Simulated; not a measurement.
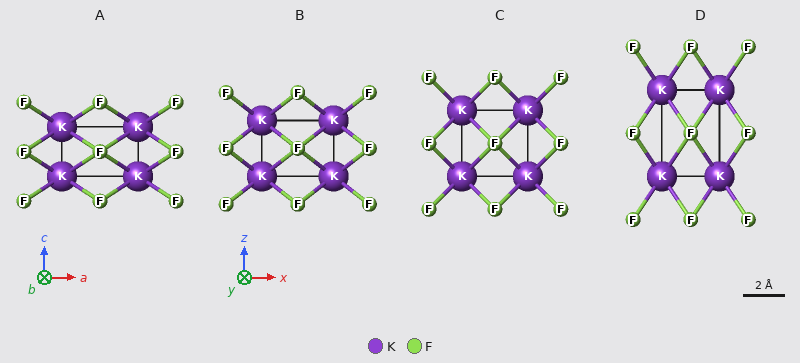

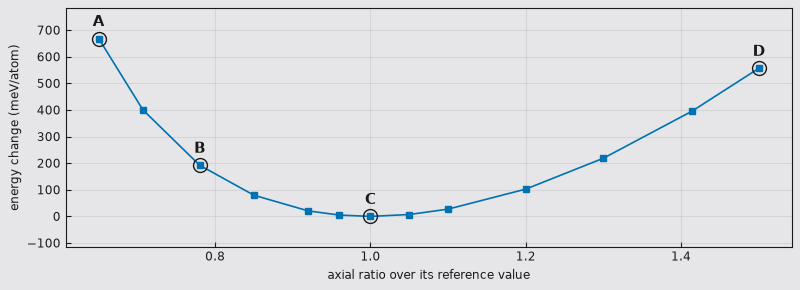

A scan of crystalline KF (Pm-3m): the ratio of the cell's length along z to its lengths across, counted as 1 for the reference, is changed at fixed volume (a tetragonal or Bain path), with the atoms kept at their fractional coordinates. x, y and z are the Cartesian axes of the input. The lettered frames are marked on the plot. A ball-and-stick model of the cell of the calculation, seen along the b axis.

All numbers below come from DFT LDA, scalar-relativistic, plane waves, PAW. (plane-wave cutoff 420 eV; k-point mesh 8 × 8 × 8; occupations gaussian; smearing width 0.05 eV; no spin polarisation). Energies (free energies at the smearing named) are counted from the cell as listed in its source, which wasn't relaxed.

> What does the scan show?

The lowest computed point lies at the relative ratio 1.00 (0 meV/atom). The unrelaxed reference is under a pressure of −5.8 GPa. The distortion takes the space group from Pm-3m to P4/mmm. At the relative ratio 1.50 the cell of the drawing goes a 3.259 → 2.847 Å, b 3.259 → 2.847 Å, c 3.259 → 4.270 Å.

Timing: 13 of the runs behind this (LDA single point; inputs of 2 atoms) needed 1.1 to 3 s of wall time each (median 1.7 s), on one thread (processor not recorded). Launch command: `dft run input.yaml --threads 1 --pin off --max-ram 1228MiB --backend cpu --events-out ev --progress --plain --runs-dir out`. The program was a development build.
